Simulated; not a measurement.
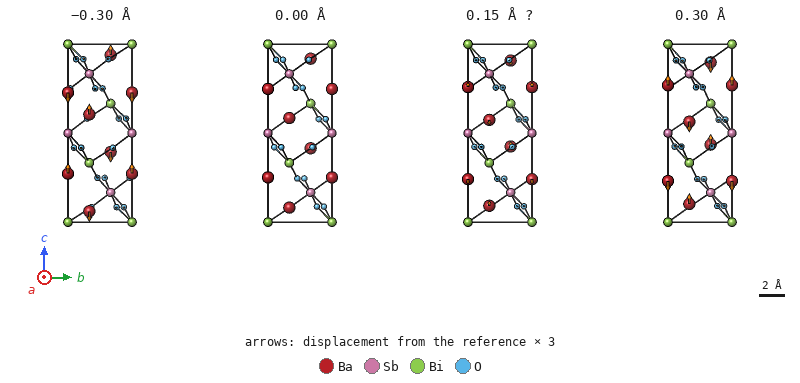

Energy scan for crystalline Ba2BiSbO6 (R-3), in which a normal mode at the zone centre is frozen in with the cell fixed, the amplitude being the largest displacement of an atom. A ball-and-stick model of the conventional cell (3 times the calculation's cell), seen along the a axis. Orange arrows: displacements from the reference. Lengths and directions refer to the drawn axes.

The calculation used DFT PBEsol, scalar-relativistic, plane waves, PAW. (plane-wave cutoff 420 eV; k-point mesh 6 × 6 × 6; occupations gaussian; smearing width 0.05 eV; no spin polarisation). Energies (free energies at the smearing named) are counted from the relaxed crystal.

```tsv
largest displacement (Å)	energy change (meV/cell)
−0.3000	445
−0.2250	231
−0.1500	96
−0.0750	23
0.0000	0
0.0750	22
0.1500	?
0.2250	202
0.2625	280
0.3000	374
```

### Estimate the missing energy from the other rows, and compare with the calculation.

A straight line between the two neighbours gives 112 meV/cell. A cubic through the four nearest rows (0.0000, 0.0750, 0.2250, 0.2625) gives, with Lagrange weights, (−0.1429)(0) + (0.6000)(22) + (1.0000)(202) + (−0.4571)(280) = 87 meV/cell. The calculation gives 88 meV/cell, so the cubic is 1 meV/cell too low and the straight line 24 meV/cell too high, as the curve bends upwards here.

The whole profile:

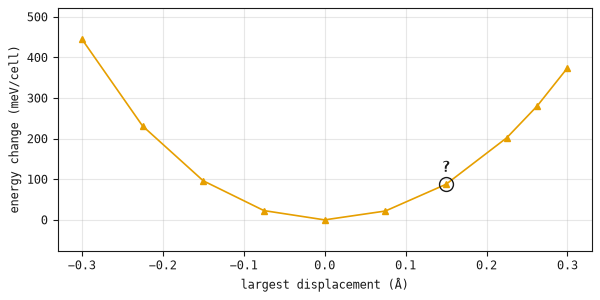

Wall-clock times, where recorded: PBEsol single point (10 runs, 10 atoms), 5.3 to 7.9 s each; PBEsol phonon run, 3.7 min. They ran on 2 threads of Intel Xeon 6975P-C (Granite Rapids). Launch command: `dft run input.yaml --threads 2 --pin off --max-ram 5120MiB --backend cpu --events-out ev --progress --plain --runs-dir out`. The times give a sense of scale, and aren't a controlled comparison. The hosts were shared with other jobs. The program was a development build.
